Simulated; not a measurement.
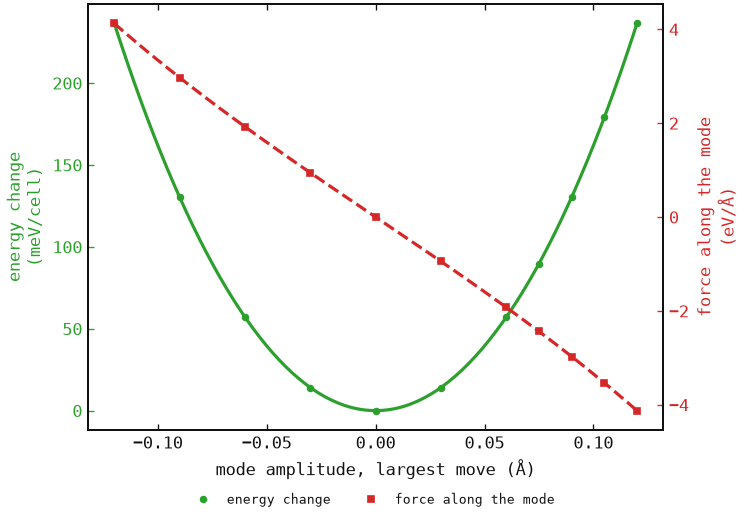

Energy change and force along the mode against mode amplitude for Cu, space group P6_3/mmc (No. 194).

The points at mode amplitude −0.09, −0.03, 0.06 and 0.12 follow from computed ones by symmetry.

The energy rises on both sides of the starting structure, which is therefore a minimum along this path. The energy change is 236.4 meV/cell at mode amplitude −0.120 Å and 236.4 meV/cell at 0.120 Å; the lowest computed point is at mode amplitude 0.000 Å (0.0 meV/cell). The force along the mode falls from 4.12 eV/Å at mode amplitude −0.120 Å to −4.12 eV/Å at 0.120 Å, and changes sign near 0.000 Å. The harmonic force constant k (E = k x²/2 near the start) is 31.3 eV/Å². The phonon wavenumber is 259 cm⁻¹.

Calculation: a normal mode of the cell frozen into a crystal at growing amplitude, by plane-wave density functional theory with PAW datasets, free energies less that of the undisturbed cell; scalar-relativistic. Level: r2SCAN, no spin polarisation.

wave cutoff 500 eV; k mesh 30×30×14; occupations Gaussian; smearing width 0.15 eV; k shift (0, 0, 0) (mesh steps); start relaxed.

Structure:
```yaml
crystal:
  lattice:
    - [2.53050, 0.00000, 0.00000]
    - [-1.26525, 2.19148, 0.00000]
    - [0.00000, 0.00000, 4.12986]
  atoms:
    - { symbol: Cu, position: [0.33333, 0.66667, 0.25000] }
    - { symbol: Cu, position: [0.66667, 0.33333, 0.75000] }
```

Displacement pattern for amplitude 1 (x, y, z for each atom, in the order of the cell):
```tsv
atom	x	y	z
Cu1	0.00	0.00	1.00
Cu2	0.00	0.00	-1.00
```

Cost: 7 of the runs behind this (r2SCAN single point; inputs of 2 atoms) needed 57 s to 2.1 min of wall time each (median 60 s), on 1 to 2 threads of Intel Xeon at 2.5 GHz (Skylake/Cascade Lake). Launch command of the longest: `dft run input.yaml --threads 1 --pin off --max-ram 2560MiB --backend cpu --events-out ev --progress --plain --runs-dir out`. The hosts were shared with other jobs. The program was a development build.
